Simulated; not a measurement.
Input of the run:

```yaml
crystal:
  lattice:
    - [2.94277066, 0.0, 0.0]
    - [0.0, 3.28032554, 0.0]
    - [0.0, 0.0, 4.67744676]
  atoms:
    - { symbol: Ni, position: [0.5, 0.5, 0.34249559], spin: 1.0 }
    - { symbol: Ni, position: [0.0, 0.0, 0.65750441], spin: 1.0 }
    - { symbol: Si, position: [0.5, 0.5, 0.84314316] }
    - { symbol: Si, position: [0.0, 0.0, 0.15685684] }
hamiltonian:
  xc: pbe
  pseudopotentials: { kind: paw, source: jth }
magnetization:
  spin_polarized: true
kpoints:
  mp_grid: { grid: [9, 8, 6] }
  band_path:
    path:
      - [[0.0, 0.0, 0.0], [0.5, 0.0, 0.0], [0.5, 0.5, 0.0], [0.0, 0.5, 0.0], [0.0, 0.0, 0.0], [0.0, 0.0, 0.5], [0.5, 0.0, 0.5], [0.5, 0.5, 0.5], [0.0, 0.5, 0.5], [0.0, 0.0, 0.5]]
      - [[0.0, 0.5, 0.0], [0.0, 0.5, 0.5]]
      - [[0.5, 0.0, 0.5], [0.5, 0.0, 0.0]]
      - [[0.5, 0.5, 0.0], [0.5, 0.5, 0.5]]
    npoints: 14
scf:
  occupations: { method: fermi_dirac, width: 0.05 }
  n_extra_bands: 10
output:
  forces: true
  stress: true
  eigenvalues: true
  fatbands: false
```

System: NiSi, space group Pmmn, 4 atoms in the cell.

PBE, JTH PAW, collinear spin, ferromagnetic start that ends with little or no moment, no spin-orbit coupling, 9×8×6 k mesh, 2400 eV cutoff, Fermi-Dirac smearing of 0.05 eV.

What does the calculation give for the electronic structure? The path is Γ–X–S–Y–Γ–Z–U–R–T–Z|Y–T|U–X|S–R.

A metal: 4 bands cross the Fermi level along this path. Bands cross the Fermi level on Γ–X, Γ–Z, Z–U, U–R, R–T, T–Z and S–R, and not on X–S, S–Y, Y–Γ, Y–T and U–X. At R the nearest levels lie 0.42 eV below and 1.04 eV above the Fermi level.

The cell is at 7 GPa in this functional. The cell is a database's computed one. In reduced coordinates of the cell that was run, X is (0.5, 0, 0), S is (0.5, 0.5, 0), Y is (0, 0.5, 0), Z is (0, 0, 0.5), U is (0.5, 0, 0.5), R is (0.5, 0.5, 0.5) and T is (0, 0.5, 0.5).

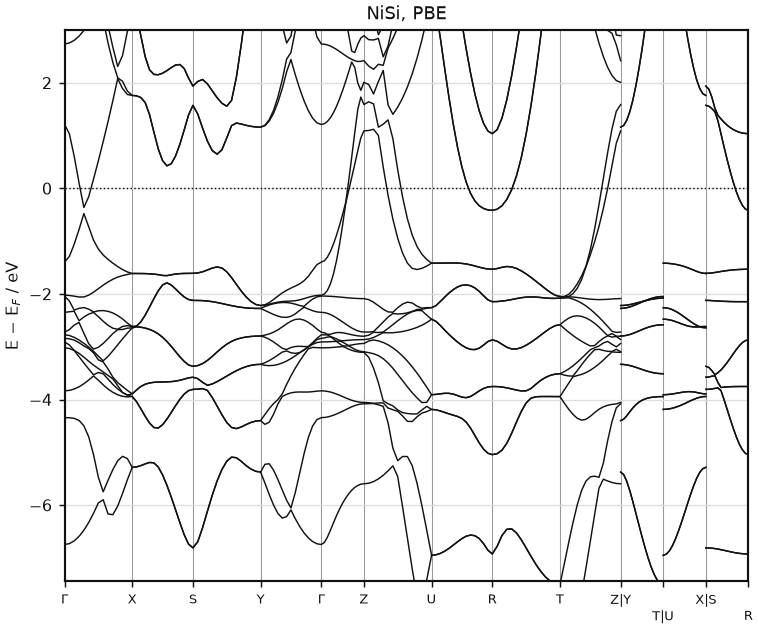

Band structure. Energies are counted from the Fermi level.

Run time: the PBE band structure behind this (4 atoms in its input) took 3.1 min of wall time on 2 threads of Arm Neoverse V2, with a peak memory of 3.1 GiB. Command: `dft run input.yaml --threads 2 --pin off --max-ram 5632MiB --backend cpu --events-out ev --progress --plain --runs-dir out`. The host was shared, so the time is rough. The program was a development build.
